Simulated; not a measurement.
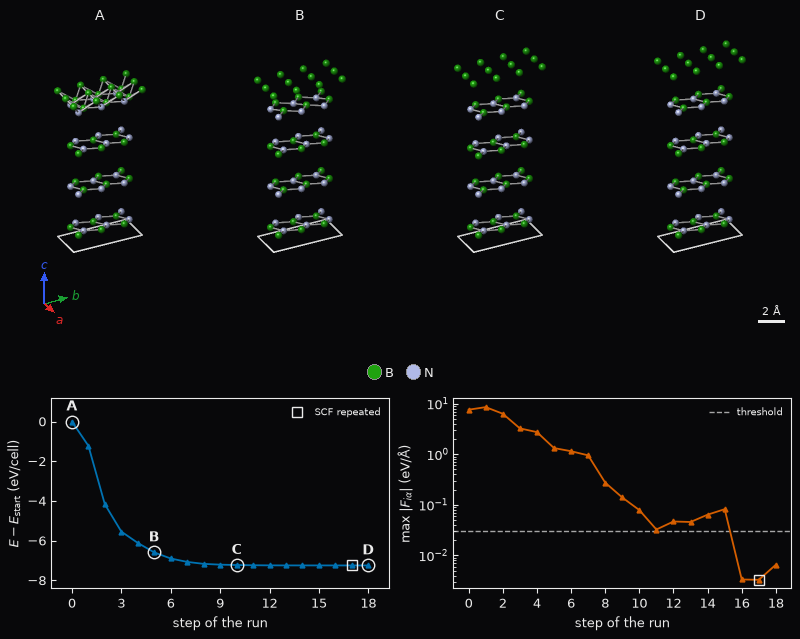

Frames of a constrained relaxation of a slab of composition B5N4 (cut from the P6_3/mmc phase), marked on the history of the run. A ball-and-stick model of the 2 × 3 repeat of the cell, outlined in the plane, without the vacuum, seen slightly off an axis.

Case: B put at a hollow B-N site. The slab is the (0 0 1) face of BN with B on it. 4 atoms are held fixed.

The calculation used DFT PBE+D3(BJ), scalar-relativistic, plane waves, PAW.

The input:
```yaml
crystal:
  lattice:
    - [2.5064381127, 0.0, 0.0]
    - [-1.2532190563, 2.1706390786, 0.0]
    - [0.0, 0.0, 28.925271178]
  atoms:
    - { symbol: B, position: [0.6666666667, 0.3333333333, 0.2938606849] }
    - { symbol: "N", position: [0.3333333333, 0.6666666667, 0.2938606849] }
    - { symbol: B, position: [0.3333333333, 0.6666666667, 0.4082389981] }
    - { symbol: "N", position: [0.6666666667, 0.3333333333, 0.4082389981] }
    - { symbol: B, position: [0.6666666667, 0.3333333333, 0.5226173113] }
    - { symbol: "N", position: [0.3333333333, 0.6666666667, 0.5226173113] }
    - { symbol: B, position: [0.3333333333, 0.6666666667, 0.6369956245] }
    - { symbol: "N", position: [0.6666666667, 0.3333333333, 0.6369956245] }
    - { symbol: B, position: [0.0, 0.0, 0.6667274115], spin: 1.0 }
basis:
  ecutwfc: 420
kpoints:
  mp_grid: { grid: [12, 12, 1] }
hamiltonian:
  xc: pbe
  dispersion: d3bj
scf:
  occupations: { method: gaussian, width: 0.05 }
output:
  forces: true
  eigenvalues: true
  populations: true
  write_density: true
  write_potential: true
  elf: true
  volumetric_format: npy
magnetization:
  spin_polarized: true
relax:
  adjacent_minimum: "off"
  f_tol: 0.03
  max_steps: 70
  constraints: [{ sites: [0, 1, 2, 3] }]
efield:
  axis: 3
  dipole_correction: true
  ramp_width: 0.04
```

Launched with:
```bash
dft run input.yaml --threads 2 --pin off --max-ram 5120MiB --backend cpu --events-out ev --progress --plain --runs-dir out
```

### Describe the path.

The energy falls by 7.248 eV per cell of the calculation in 17 accepted moves (18 points after the start). Largest force component: 7.6 eV/Å at the start, 0.0066 eV/Å at the end. 1 step only repeated the SCF at the same geometry. B9 moves most: 2.41 Å along the normal (+c). By element the largest moves are B 2.41 Å, N 0.01 Å. The lattice vectors keep their values. Some distances before and after: N8–B9 1.683 → 3.562 Å, B7–B9 1.683 → 3.559 Å. Near contacts open, among them: B7–B9 (1.68 → 3.56 Å), N8–B9 (1.68 → 3.56 Å). The program noted that the starting moments weren't kept. Cost: 4.3 min on 2 threads of Arm Neoverse V2, on a shared host, peak memory 0.46 GiB. From step 0 to 5: B9 moves most (0.86 Å), energy −6.593 eV per cell of the calculation. From step 5 to 10: B9 moves most (0.98 Å), energy −0.635 eV per cell of the calculation. From step 10 to 18: B9 moves most (0.57 Å), energy −20.2 meV per cell of the calculation.

Limits of the set-up: the periodic images lie only 2.5 Å apart, so the values are limited by the cell's size.
